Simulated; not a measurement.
System: BaGa₂H₂, space group P-3m1 (No. 164).

The given structure:
```
CELL_PARAMETERS angstrom
4.52860 0.00000 0.00000
-2.26430 3.92188 0.00000
0.00000 0.00000 4.89910
ATOMIC_POSITIONS crystal
Ba 0.00000 0.00000 0.00000
Ga 0.33333 0.66667 0.46800
Ga 0.66667 0.33333 0.53200
H 0.33333 0.66667 0.12320
H 0.66667 0.33333 0.87680
```

How it was computed, with an electronic-structure code: all atoms of one element of a crystal moved along a line, all else fixed, by plane-wave density functional theory with PAW datasets, free energies less that of the undisturbed cell, pressure positive in compression; scalar-relativistic. Level: r2SCAN, no spin polarisation.

- wave cutoff: 500 eV
- k mesh: 12×12×10
- occupations: Gaussian
- smearing width: 0.15 eV
- k shift: (0, 0, 0) (mesh steps)
- start: as given
- moved element: Ga
- direction: (0, 0, −1) (Cartesian unit vector)

The points at displacement −0.15, −0.05, 0.1 and 0.2 follow from computed ones by symmetry.

What does the calculation give for the energy change, force along the direction (sum over moved atoms) and pressure against displacement? The displacement takes the values −0.200, −0.150, −0.100, −0.050, 0.000, 0.050, 0.100, 0.150, 0.175, 0.200 Å.

The energy rises on both sides of the starting structure, which is therefore the lowest of these points. The energy change is 0.3296 eV/cell at displacement −0.200 Å and 0.3296 eV/cell at 0.200 Å; the lowest computed point is at displacement 0.000 Å (0.0000 eV/cell), and no other minimum shows. The force along the direction (sum over moved atoms) falls from 3.49 eV/Å at displacement −0.200 Å to −3.49 eV/Å at 0.200 Å, and changes sign near 0.000 Å. The pressure goes from 1.294 GPa at displacement −0.200 Å to 1.294 GPa at 0.200 Å, not monotonically, with a low of −0.096 GPa at 0.000 Å.

```csv
displacement (Å),energy change (eV/cell),force along the direction (sum over moved atoms) (eV/Å),pressure (GPa)
-0.200,0.3296,3.49,1.294
-0.150,0.1808,2.49,0.679
-0.100,0.0789,1.60,0.246
-0.050,0.0195,0.78,-0.011
0.000,0.0000,0.00,-0.096
0.050,0.0195,-0.78,-0.011
0.100,0.0789,-1.60,0.246
0.150,0.1808,-2.49,0.679
0.175,0.2490,-2.97,0.963
0.200,0.3296,-3.49,1.294
```

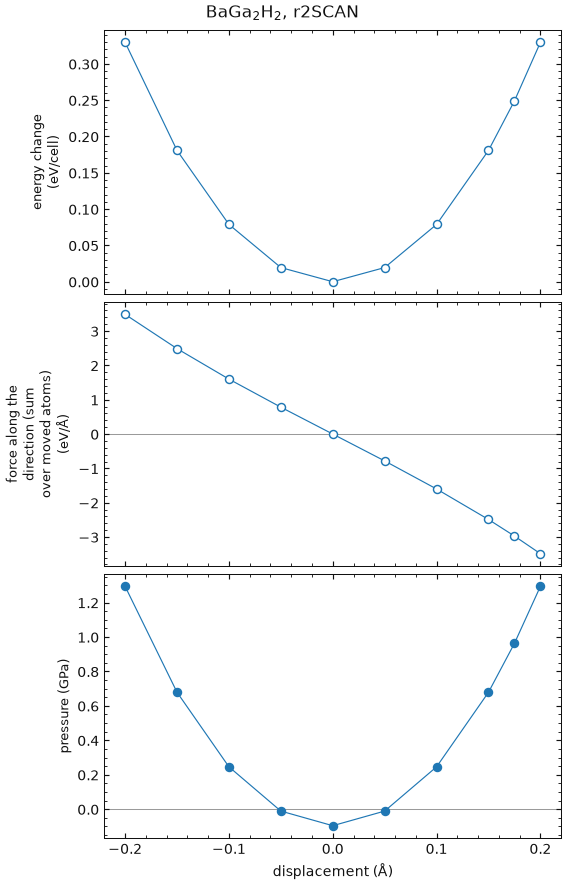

Caveats: reference crystal is not relaxed.

Time and hardware: 6 of the runs behind this (r2SCAN single point; inputs of 5 atoms) needed 50 s to 1.9 min of wall time each (median 1.7 min), on one thread of Arm Neoverse V1. Launch command: `dft run input.yaml --threads 1 --pin off --max-ram 2560MiB --backend cpu --events-out ev --progress --plain --runs-dir out`. The hosts were shared with other jobs. The program was a development build.
